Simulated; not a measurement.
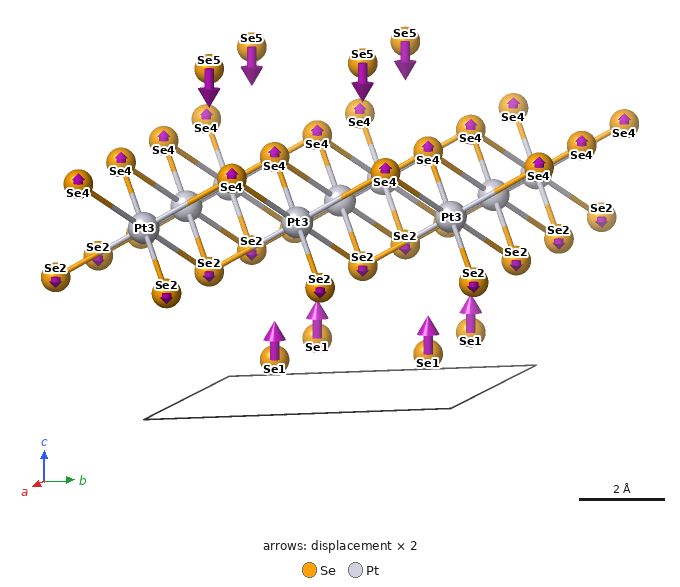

This is a relaxation of a slab of composition PtSe4 (cut from the P-3m1 phase). The starting structure is drawn; purple arrows show the displacements, magnified 2 times.

Style: ball-and-stick. Shown: the 2 × 2 repeat of the cell, outlined in the plane, without the vacuum, slightly off an axis.

The slab is the (0 0 1) face of PtSe2.

All numbers below come from DFT PBEsol, scalar-relativistic, plane waves, PAW. (plane-wave cutoff 420 eV; k-point mesh 9 × 9 × 1; occupations gaussian; smearing width 0.1 eV; no spin polarisation; dipole correction; atoms relaxed in a fixed cell; force threshold 0.02 eV/Å; at most 60 steps)

**Atoms of which element are displaced furthest, and by how much?**

Selenium: up to 0.47 Å, against 0.00 Å for platinum.

**What happened in the run?**

Over 4 accepted moves (5 points after the start) the energy falls by 0.705 eV per cell of the calculation. The largest force component goes from 0.89 to 0.006 eV/Å. The line search rejected the trial step at point 3 of the run, counted from 0. The largest moves relative to the structure's centre, 0.47 Å, are those of Se1 and Se5. Se5 goes along the normal (−c). Pt stays in place. The cell doesn't change. Some distances before and after: Se1–Se2 3.182 → 2.776 Å, Pt3–Se4 2.514 → 2.582 Å. Among the angles between lasting bonds that change: Se2–Pt3–Se4 83.2° → 86.5°, Se2–Pt3–Se2 96.8° → 93.5°, Pt3–Se2–Pt3 96.8° → 93.5°. Cost: 46 s on 2 threads of Arm Neoverse V2, on a shared host, peak memory 0.47 GiB.
